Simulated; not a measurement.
System: La₂O₃, space group P321 (No. 150).

The given structure:
```yaml
crystal:
  lattice:
    - [3.93000, 0.00000, 0.00000]
    - [-1.96500, 3.40350, 0.00000]
    - [0.00000, 0.00000, 6.12000]
  atoms:
    - { symbol: La, position: [0.33333, 0.66667, 0.25000] }
    - { symbol: La, position: [0.66667, 0.33333, 0.75000] }
    - { symbol: O, position: [0.25000, 0.25000, 0.00000] }
    - { symbol: O, position: [0.75000, 0.00000, 0.00000] }
    - { symbol: O, position: [0.00000, 0.75000, 0.00000] }
```

Input of one of the runs behind the figure:
```
crystal:
  lattice:
    - [3.9560273196, 0.0, 0.0]
    - [-1.9780136598, 3.4260201569, 0.0]
    - [0.0, 0.0, 6.1605309825]
  atoms:
    - { symbol: La, position: [0.3333333333, 0.6666666667, 0.25] }
    - { symbol: La, position: [0.6666666667, 0.3333333333, 0.75] }
    - { symbol: O, position: [0.25, 0.25, 0.0] }
    - { symbol: O, position: [0.75, 0.0, 0.0] }
    - { symbol: O, position: [0.0, 0.75, 0.0] }
kpoints:
  mp_grid: { grid: [6, 6, 4] }
scf:
  occupations: { method: fermi_dirac, width: 0.02 }
hamiltonian:
  xc: pbe
  pseudopotentials: { kind: all_electron, datasets: crystal }
output:
  forces: true
  stress: true
  eigenvalues: true
  efg: { contact_densities: true }
```

Launched with:
```bash
dft run input.yaml --threads 2 --pin off --max-ram 6144MiB --backend cpu --events-out ev --progress --plain --runs-dir out
```

Method: periodic Kohn-Sham DFT of a crystal at fixed atoms, scaled to the stated factor times the given cell; pressure positive in compression. Level: PBE.

method all-electron PAW; relativity scalar; k mesh 6×6×4; occupations Fermi–Dirac; smearing width 0.02 eV; nucleus Gaussian.

V(given) is 16.37 Å³/atom.

Predict the pressure against V/V(given). The V/V(given) takes the values 0.96, 0.99, 1.02, 1.06.

The pressure falls from 50.3 GPa at V/V(given) 0.96 to 30.5 GPa at 1.06.

| V/V(given) | pressure (GPa) |
| --- | --- |
| 0.96 | 50.3 |
| 0.99 | 43.6 |
| 1.02 | 37.5 |
| 1.06 | 30.5 |

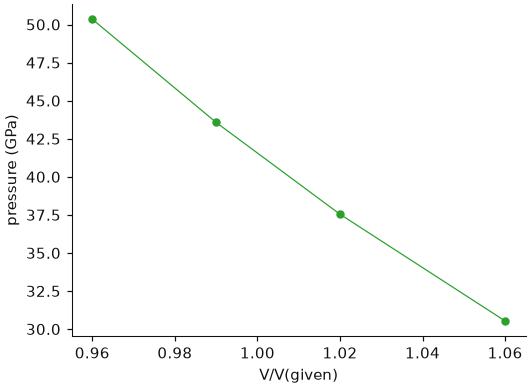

Keep in mind: field gradient without spin-orbit coupling on heavy atoms; no gap: field gradients move with the k mesh; no spin-orbit coupling on heavy atoms; the volumes run don't bracket the minimum of the energy, so any equilibrium value is extrapolated; the atomic fractions, and in a volume scan the shape, are frozen while scaling, which makes layered, chain and framework solids too stiff.

Run times: 4 timed runs behind this (inputs of 5 atoms) took 18 to 22 s of wall time each, on 2 threads of Intel Xeon Platinum 8488C (Sapphire Rapids). The hosts were shared with other jobs. The program was a development build.
